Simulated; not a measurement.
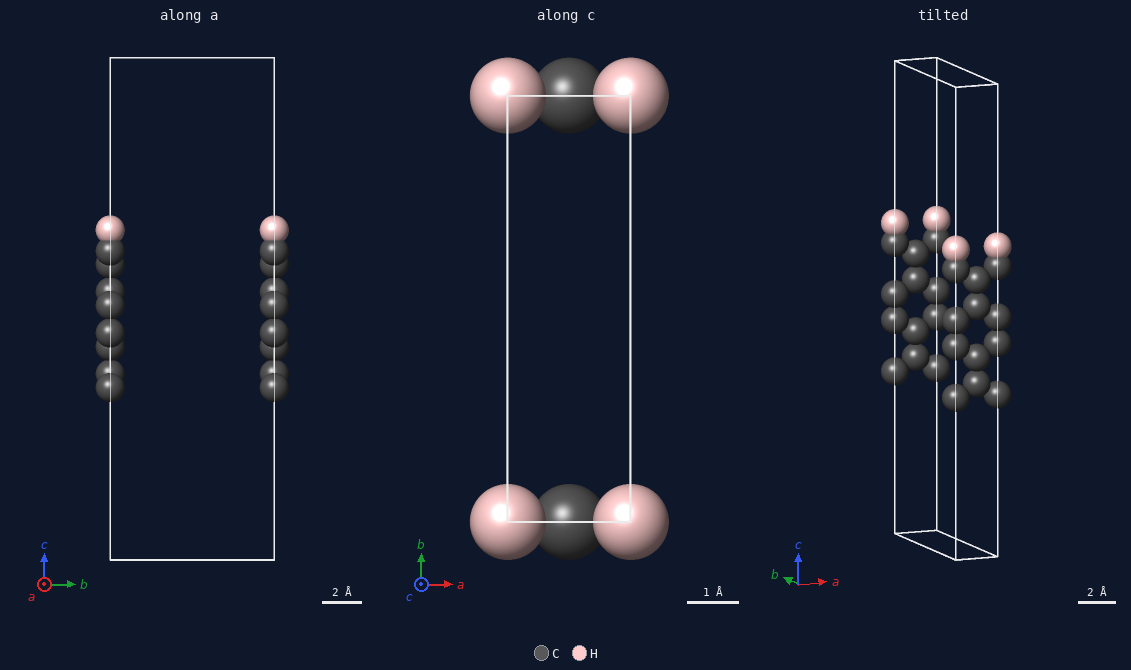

We look at a space-filling model of the crystal along the a axis, along the c axis and slightly off an axis. Atoms at the boundary of the simulation cell (the box) are drawn once for each face, edge or corner they touch. Cell: a = 2.459 Å, b = 8.523 Å, c = 26.098 Å, α = 90.00°, β = 90.00°, γ = 90.00°.

The stoichiometry is HC₈. Atoms per cell: 9 (1 H, 8 C). The neighbours of H is one C at about 1.1 Å.

The initial geometry was a structure based on an entry of the Materials Project, from which, or from its relaxed cell, a slab was cut and an adsorbate added. The atoms were relaxed in a fixed cell with the program, DFT PBEsol, scalar-relativistic, plane waves, PAW, but for four held in place.

Some atoms or directions were held in place while the rest relaxed, and force components of up to 3.1 eV/Å remain.

Time and hardware: the PBEsol relaxation behind this (9 atoms in its input) needed 2.9 min (wall time) on one thread of Intel Xeon Platinum 8488C (Sapphire Rapids), with a peak memory of 0.73 GiB. The host was shared, and the program was a development build.
